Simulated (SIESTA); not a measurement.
**BN: 7 runs along one coordinate**

System: BN (R3m, 2 atoms in the cell).
Method: Kohn-Sham DFT of a periodic cell, LDA, PseudoDojo 0.4 standard, converted to PSML, no spin polarisation (SIESTA 5.4.2).

The 7 runs differ only in the geometry, by an even scaling of the cell at fixed fractional positions. The structure derives from a Materials Project entry.

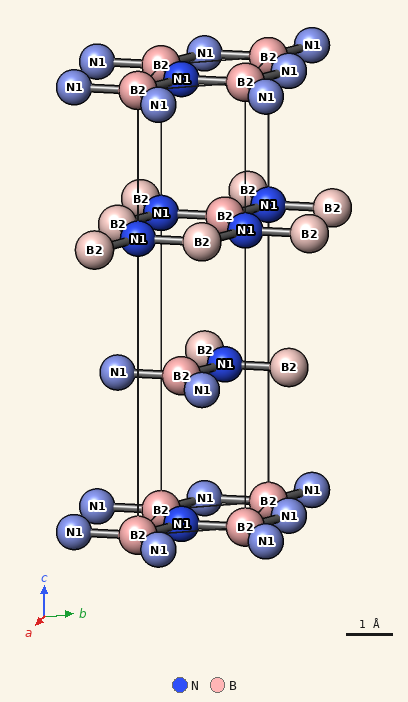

Figure 1. The structure of run 4 (ball-and-stick view of the cell 3 times as large as that of the calculation, set on its symmetry axes, seen slightly off an axis; neighbours outside the cell are drawn fainter; atoms are numbered from 1 in the order of the input). An atom can appear more than once, as a periodic image.

### Input of run 4
```
SystemName                      BN
SystemLabel                     BN
NumberOfSpecies                 2
NumberOfAtoms                   2
%block ChemicalSpeciesLabel
  1   7 N
  2   5 B
%endblock ChemicalSpeciesLabel

LatticeConstant                 1.0 Ang
%block LatticeVectors
     1.2511217832     0.7223354983     3.3729344033
    -1.2511217832     0.7223354983     3.3729344033
     0.0000000000    -1.4446709966     3.3729344033
%endblock LatticeVectors
AtomicCoordinatesFormat         Fractional
%block AtomicCoordinatesAndAtomicSpecies
     0.6672382000     0.6672382000     0.6672382000  1  N
     0.0003288000     0.0003288000     0.0003288000  2  B
%endblock AtomicCoordinatesAndAtomicSpecies

%block kgrid.MonkhorstPack
   12   0   0  0.0
    0  12   0  0.0
    0   0  12  0.0
%endblock kgrid.MonkhorstPack
XC.Functional                   LDA
XC.Authors                      PW92
PAO.BasisSize                   DZP
PAO.EnergyShift                 0.003 Ry
Mesh.Cutoff                     800 Ry
OccupationFunction              FD
ElectronicTemperature           0.05 eV
MaxSCFIterations                120
SCF.MustConverge                false
SCF.Mixer.Method                Pulay
SCF.Mixer.Weight                0.25
SCF.Mixer.History               8
SCF.DM.Tolerance                5.0e-05
SCF.H.Tolerance                 1.0e-03 eV
WriteForces                     true
Charge.Mulliken                 end
BandLinesScale                  ReciprocalLatticeVectors
%block BandLines
    1    0.000000   0.000000   0.000000  \Gamma
   12    0.500000   0.000000   0.000000  L
    8    0.500000   0.197242  -0.197242  B1
    1    0.802758   0.500000   0.197242  B
   13    0.500000   0.500000   0.500000  Z
    8    0.000000   0.000000   0.000000  \Gamma
   14    0.348621   0.000000  -0.348621  X
    1    0.651379   0.348621   0.000000  Q
    6    0.500000   0.500000   0.000000  F
    3    0.651379   0.651379   0.197242  P1
   11    0.500000   0.500000   0.500000  Z
    1    0.500000   0.000000   0.000000  L
    5    0.802758   0.348621   0.348621  P
%endblock BandLines
```

Command:
```bash
siesta < BN.fdf > BN.out 2>&1
```

Lattice vectors (Å) and fractional positions of run 4:
```
   1.251122    0.722335    3.372934
  -1.251122    0.722335    3.372934
   0.000000   -1.444671    3.372934
N   0.667238  0.667238  0.667238
B   0.000329  0.000329  0.000329
```

Run 2 has the same physical settings and fractional positions; its lattice vectors (Å) are:
```
   1.234213    0.712573    3.327349
  -1.234213    0.712573    3.327349
   0.000000   -1.425146    3.327349
```

### Results, with one run withheld

```tsv
run	volume per atom (Å³)	free energy per atom, from the lowest run given (meV)	pressure (GPa)	gap on the mesh (eV)
1	8.596	26.65	16.68	4.17
2	8.779	?	?	?
3	8.962	2.52	4.84	4.12
4	9.145	0.00	−0.33	4.09
5	9.328	3.11	−5.04	4.07
6	9.510	11.37	−9.34	4.04
7	9.693	24.31	−13.26	4.02
```

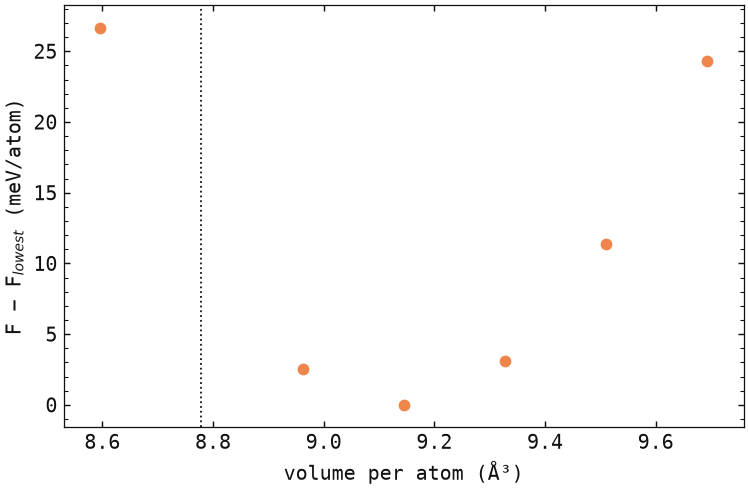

Figure 2. Free energy per atom of the runs given; the dotted line marks run 2.

Estimate the energy of run 2 from the others.

A cubic polynomial in V^(−2/3) (the Birch–Murnaghan form), fitted to the 6 runs given, misses them by at most 0.02 meV per atom. With x = V^(−2/3) − 0.22786 Å⁻², it reads F = 0.30465 − 621.23 x + 3.0431e+05 x² − 3.2665e+05 x³ (meV per atom). At run 2 it gives 11.20 meV per atom, and the run itself gives 11.21. The slope of the fit gives a pressure −dF/dV of 10.48 GPa there, and the run prints 10.48 GPa. The fit has its minimum at 9.132 Å³ per atom, where V d²F/dV² gives 248 GPa. Cell shape and fractional positions are held, so this is the stiffness under even scaling; the relaxed bulk modulus wasn't computed and can be far lower in a crystal of layers, chains or molecules like this one. The gap on the mesh goes, without turning, from 4.17 eV in run 1 to 4.02 eV in run 7; run 2 has 4.14 eV. These are gaps of this functional on this mesh, which can miss the band edges; they aren't the measured gap.

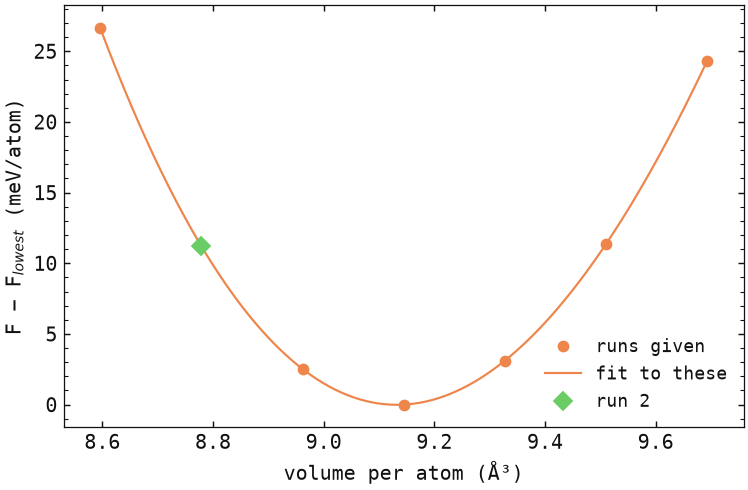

Figure 3. The fit and the withheld run.

### Some lines of the output (run 2)
```
[...]
outcell: Cell volume (Ang**3)        :     17.5578
stepf: Fermi-Dirac step function
siesta: Etot    =      -363.372242
siesta: FreeEng =      -363.372242
        iscf     Eharris(eV)        E_KS(eV)     FreeEng(eV)     dDmax    Ef(eV) dHmax(eV)
siesta: E_KS(eV) =             -364.8161
siesta: E_KS - E_eggbox =      -364.8161
siesta: Etot    =      -364.816136
siesta: FreeEng =      -364.816136
siesta:         Fermi =      -5.912554
siesta: Cell volume =         17.557752 Ang**3
    Orbital volume contribution        =           1.360148 eV
```

Notes: Points of doubt noted for this run: mulliken charges of long orbitals. With a small basis of atomic orbitals these values can differ much from converged plane-wave results.

Wall time of the runs with 2 atoms in the input: LDA single point (6 runs), 85 s to 1.7 min each on one thread of Arm Neoverse V2; LDA band structure, 1.9 min on one thread of Arm Neoverse V1. The times give a sense of scale, and aren't a controlled comparison. The hosts were shared, so the times are rough.
